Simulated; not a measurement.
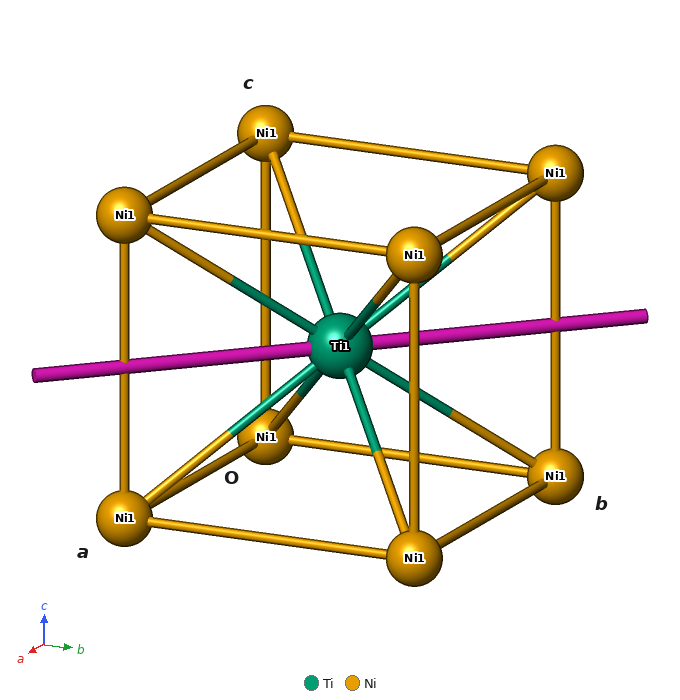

Crystal: TiNi, the input geometry of an electronic-structure calculation (not necessarily at equilibrium). The coloured rod is the axis of a symmetry operation of the crystal. Symmetry computed with spglib at a tolerance of 0.002 Å; standard conventional cell.

a = 3.030 Å, b = 3.030 Å, c = 2.971 Å, α = 90.00°, β = 90.00°, γ = 90.00°.

| atom | x | y | z |
| --- | --- | --- | --- |
| Ti1 | 0.5000 | 0.5000 | 0.5000 |
| Ni1 | 0.0000 | 0.0000 | 0.0000 |

Take the operation x, y, z → −y+1, −x+1, −z+1.

Question: What kind of operation is it, and where does it lie?

Answer: It is a 2-fold rotation, about the line along [−1 1 0] through (1/2, 1/2, 1/2).

Question: Onto which atom does it carry each atom (up to whole multiples of a, b and c)?

Answer: Ti1 → Ti1, Ni1 → Ni1.

The PBE single point behind this (2 atoms in its input) took 26 s (wall time) on one thread (processor not recorded). The program was a development build.
